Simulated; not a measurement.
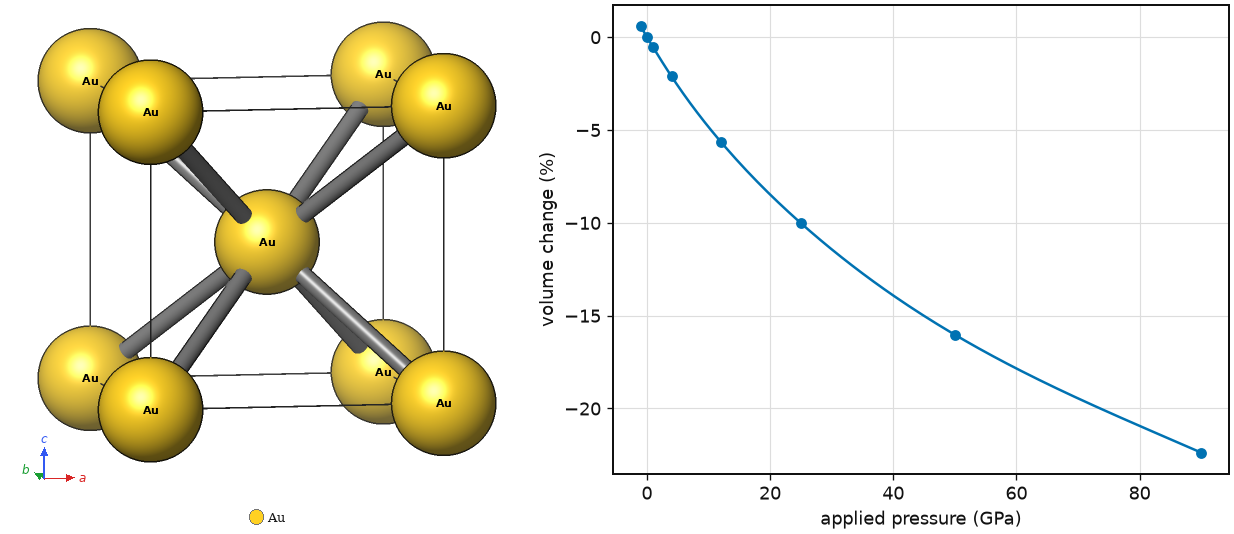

The plot gives the computed volume change against applied pressure for Au, space group Im-3m (No. 229). The conventional cell is drawn beside the plot.

Structure:
```
Au
1.0
    -1.62110    1.62110    1.62110
     1.62110   -1.62110    1.62110
     1.62110    1.62110   -1.62110
Au
1
Cartesian
  0.0000 0.0000 0.0000
```

How it was computed, with an electronic-structure code: volume, enthalpy and cell of a crystal along a series of hydrostatic pressures at zero temperature, keeping its symmetry; changes are against the given cell; the k mesh follows the cell and the gap; plane waves with PAW datasets, Γ-centred k mesh; energies extrapolated to zero smearing. Level: PBEsol, no spin polarisation.

```json
{"setting": "wave cutoff", "value": "420 eV"}
{"setting": "occupations", "value": "Gaussian"}
{"setting": "k mesh at zero pressure", "value": "18×18×18"}
{"setting": "smearing width at zero pressure", "value": "0.1 eV"}
```

From this curve and the settings, what does the calculation give for the change of a and enthalpy change at the same points?

The change of a falls from 0.20 % at applied pressure −1 GPa to −8.10 % at 90 GPa. The enthalpy change rises from −0.11 eV/atom at applied pressure −1 GPa to 8.25 eV/atom at 90 GPa.

| applied pressure (GPa) | change of a (%) | enthalpy change (eV/atom) |
| --- | --- | --- |
| −1 | 0.20 | −0.11 |
| 0 | 0.00 | 0.00 |
| 1 | −0.18 | 0.11 |
| 4 | −0.71 | 0.42 |
| 12 | −1.92 | 1.24 |
| 25 | −3.46 | 2.51 |
| 50 | −5.66 | 4.82 |
| 90 | −8.10 | 8.25 |

Caveats: far from the equilibrium volume.

Time and hardware: 8 timed runs behind this needed 3.7 to 6.3 s of wall time each (median 4.5 s), on one thread of AMD EPYC 9R45 (Zen 5). For example: PBEsol cell relaxation, 3.7 s. Launch command of the longest: `dft run input.yaml --threads 1 --pin off --max-ram 2560MiB --backend cpu --events-out ev --progress --plain --runs-dir out`. The hosts were shared with other jobs. The program was a development build.
